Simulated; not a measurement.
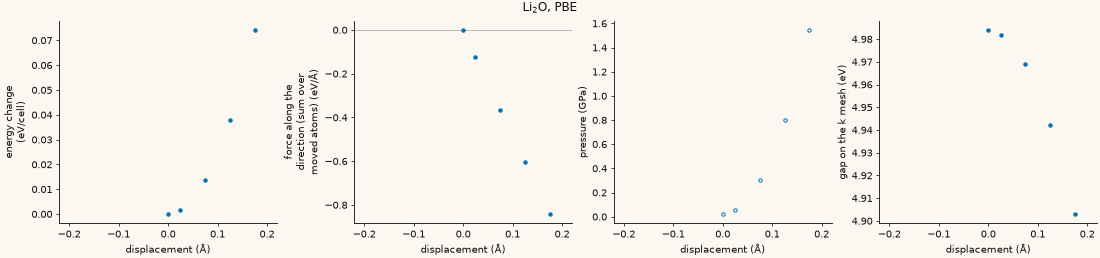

The plot gives the computed energy change, force along the direction (sum over moved atoms), pressure and gap on the k mesh against displacement for Li₂O, space group Fm-3m (No. 225).

Structure:
```yaml
crystal:
  lattice:
    - [0.00000, 2.31285, 2.31285]
    - [2.31285, 0.00000, 2.31285]
    - [2.31285, 2.31285, 0.00000]
  atoms:
    - { symbol: Li, position: [0.25000, 0.25000, 0.25000] }
    - { symbol: Li, position: [0.75000, 0.75000, 0.75000] }
    - { symbol: O, position: [0.00000, 0.00000, 0.00000] }
```

How it was computed, with an electronic-structure code: all atoms of one element of a crystal moved along a line, all else fixed, by plane-wave density functional theory with PAW datasets, free energies less that of the undisturbed cell, pressure positive in compression; scalar-relativistic. Level: PBE, no spin polarisation.

| setting | value |
| --- | --- |
| wave cutoff | 420 eV |
| k mesh | 8×8×8 |
| occupations | Gaussian |
| smearing width | 0.05 eV |
| k shift | (0, 0, 0) (mesh steps) |
| start | relaxed |
| moved element | Li |
| direction | (1, 0, 0) (Cartesian unit vector) |

The points at displacement −0.15, −0.05, 0.1 and 0.2 follow from computed ones by symmetry.

The points at displacement −0.200 Å, −0.150 Å, −0.100 Å, −0.050 Å, 0.050 Å, 0.100 Å, 0.150 Å and 0.200 Å are left out of the plot. What values does the calculation give there?

| displacement (Å) | energy change (eV/cell) | force along the direction (sum over moved atoms) (eV/Å) | pressure (GPa) | gap on the k mesh (eV) |
| --- | --- | --- | --- | --- |
| −0.200 | 0.0967 | 0.96 | 2.006 | 4.879 |
| −0.150 | 0.0546 | 0.72 | 1.145 | 4.924 |
| −0.100 | 0.0243 | 0.49 | 0.523 | 4.957 |
| −0.050 | 0.0061 | 0.24 | 0.147 | 4.977 |
| 0.050 | 0.0061 | −0.24 | 0.147 | 4.977 |
| 0.100 | 0.0243 | −0.49 | 0.523 | 4.957 |
| 0.150 | 0.0546 | −0.72 | 1.145 | 4.924 |
| 0.200 | 0.0967 | −0.96 | 2.006 | 4.879 |

Cost: 9 of the runs behind this (PBE single point; inputs of 3 atoms) took 0.76 to 2.1 s of wall time each (median 1.7 s), on one thread (processor not recorded). The program was a development build.
